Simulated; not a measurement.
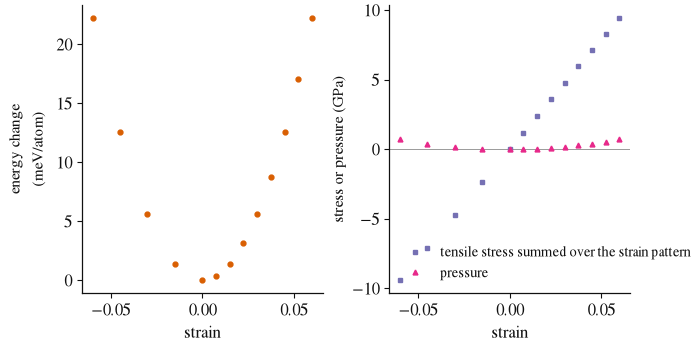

Calculation: homogeneous strain of a crystal along one Voigt pattern with engineering shear, fractional coordinates fixed, by plane-wave density functional theory with PAW datasets, free energies less that of the undisturbed cell, pressure positive in compression; scalar-relativistic. Level: PBEsol, no spin polarisation.

- wave cutoff: 420 eV
- k mesh: 16×16×16
- occupations: Gaussian
- smearing width: 0.15 eV
- k shift: (0, 0, 0) (mesh steps)
- start: relaxed
- strain pattern: (0, 0, 0, 1, 0, 0) (xx yy zz yz xz xy with engineering shear)

Structure:
```yaml
crystal:
  lattice:
    - [0.00000, 2.65625, 2.65625]
    - [2.65625, 0.00000, 2.65625]
    - [2.65625, 2.65625, 0.00000]
  atoms:
    - { symbol: Co, position: [0.00000, 0.00000, 0.00000] }
    - { symbol: Si, position: [0.25000, 0.25000, 0.25000] }
    - { symbol: Si, position: [0.75000, 0.75000, 0.75000] }
```

Figure. Energy change, tensile stress summed over the strain pattern and pressure against strain for CoSi₂, space group Fm-3m (No. 225).

The points at strain −0.045, −0.015, 0.03 and 0.06 follow from computed ones by symmetry.

The energy rises on both sides of the starting structure, which is therefore the lowest of these points. The energy change is 22.21 meV/atom at strain −0.0600 and 22.21 meV/atom at 0.0600; the lowest computed point is at strain 0.0000 (0.00 meV/atom), in a single well. The tensile stress summed over the strain pattern rises from −9.4 GPa at strain −0.0600 to 9.4 GPa at 0.0600, and changes sign near 0.000. The pressure goes from 0.717 GPa at strain −0.0600 to 0.717 GPa at 0.0600, not monotonically, with a low of −0.022 GPa at 0.0000. The slope of stress against strain at the start, which at zero pressure is the clamped-ion constant C44, is 159 GPa.

Keep in mind: no spin polarisation, a magnetic state may lie lower.

Time and hardware: 9 of the runs behind this (PBEsol single point; inputs of 3 atoms) needed 2.7 to 14 s of wall time each (median 11 s), on one thread of Intel Xeon 6975P-C (Granite Rapids). Launch command: `dft run input.yaml --threads 1 --pin off --max-ram 2560MiB --backend cpu --events-out ev --progress --plain --runs-dir out`. The hosts were shared, so the times are rough. The program was a development build.
